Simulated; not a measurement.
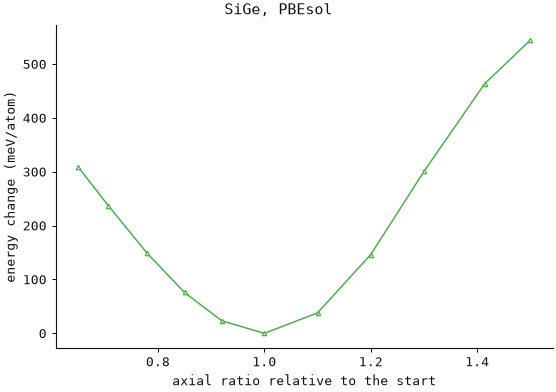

The picture above shows the energy change against relative axial ratio for SiGe, space group F-43m (No. 216).

Structure:
```xyz
2
Lattice="0.0000 2.7715 2.7715 2.7715 0.0000 2.7715 2.7715 2.7715 0.0000" Properties=species:S:1:pos:R:3 pbc="T T T"
Si    0.0000    0.0000    0.0000
Ge    4.1572    4.1572    4.1572
```

Calculation: deformation of a crystal at fixed volume, lengths along the axis scaled against those across it, fractional coordinates fixed, by plane-wave density functional theory with PAW datasets, free energies less that of the undisturbed cell, pressure positive in compression; scalar-relativistic. Level: PBEsol, no spin polarisation.

- wave cutoff: 420 eV
- k mesh: 12×12×12
- occupations: Gaussian
- smearing width: 0.05 eV
- k shift: (0, 0, 0) (mesh steps)
- start: as given
- path: tetragonal
- axis direction: (0, 0, 1) (Cartesian unit vector)

From this curve and the settings, what does the calculation give for the pressure and gap on the k mesh at the same points?

The pressure goes from −4.951 GPa at relative axial ratio 0.650 to −1.965 GPa at 1.500, not monotonically, with a high of −0.116 GPa at 1.000. The gap on the k mesh is closed at 10 of the 11 points and is largest, 0.465 eV, at 1.000.

| axial ratio relative to the start | pressure (GPa) | gap on the k mesh (eV) |
| --- | --- | --- |
| 0.650 | −4.951 | 0.000 |
| 0.707 | −3.522 | 0.000 |
| 0.780 | −2.000 | 0.000 |
| 0.850 | −0.895 | 0.000 |
| 0.920 | −0.282 | 0.000 |
| 1.000 | −0.116 | 0.465 |
| 1.100 | −0.265 | 0.000 |
| 1.200 | −0.476 | 0.000 |
| 1.300 | −0.714 | 0.000 |
| 1.414 | −1.113 | 0.000 |
| 1.500 | −1.965 | 0.000 |

Keep in mind: gap closes along the scan on a mesh chosen for the insulator; reference crystal is not relaxed.

Time and hardware: 11 of the runs behind this (PBEsol single point; inputs of 2 atoms) took 3.8 to 8.8 s of wall time each (median 8 s), on one thread (processor not recorded). The program was a development build.
